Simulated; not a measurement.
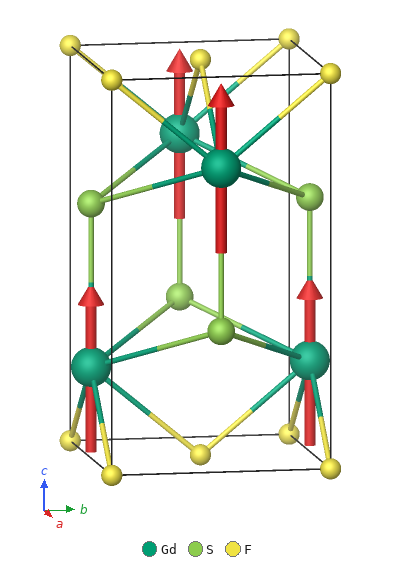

Shown here is a ball-and-stick view of the crystal, taken slightly off an axis. The lines enclose the simulation cell; boundary atoms appear with their images. Arrows are the site magnetic moments above 0.25 μB (those induced on non-metal atoms are left out); longer means larger, in their computed directions (spin part only); red points roughly along the largest moment (counted as +), blue roughly against it and purple across it.

This is the state reached for GdSF. Theory: DFT PBE, spin-orbit coupling, plane waves, PAW. Numerical settings: wavefunction cutoff 420 eV, k-grid 6×6×4, Gaussian smearing of 0.05 eV, spinor wavefunctions.

How are the moments ordered?

Ferromagnetic (within this cell). Site moments: 2 Gd +6.6 μB. The net spin moment of the whole cell is 13.9 μB, including what lies between the atoms and on sites without an arrow.

Origin of the cell: a structure based on an entry of the Crystallography Open Database. The cell was then strained or its atoms displaced on purpose. It was relaxed at fixed volume with the program, DFT PBE, spin-orbit coupling, plane waves, PAW.

At this level of theory the cell isn't at rest (compressed, at 4 GPa), so its distances can differ from those at equilibrium, the more so the softer the solid, and its magnetic state may change on relaxation.

The PBE fixed-volume relaxation with spin-orbit coupling behind this (6 atoms in its input) took 3.6 min of wall time on 4 threads of Arm Neoverse V1, with a peak memory of 1.2 GiB. Command: `dft run input.yaml --threads 4 --pin off --max-ram 8192MiB --backend cpu --events-out ev --progress --plain --runs-dir out`. The host was shared, so the time is rough. The program was a development build.
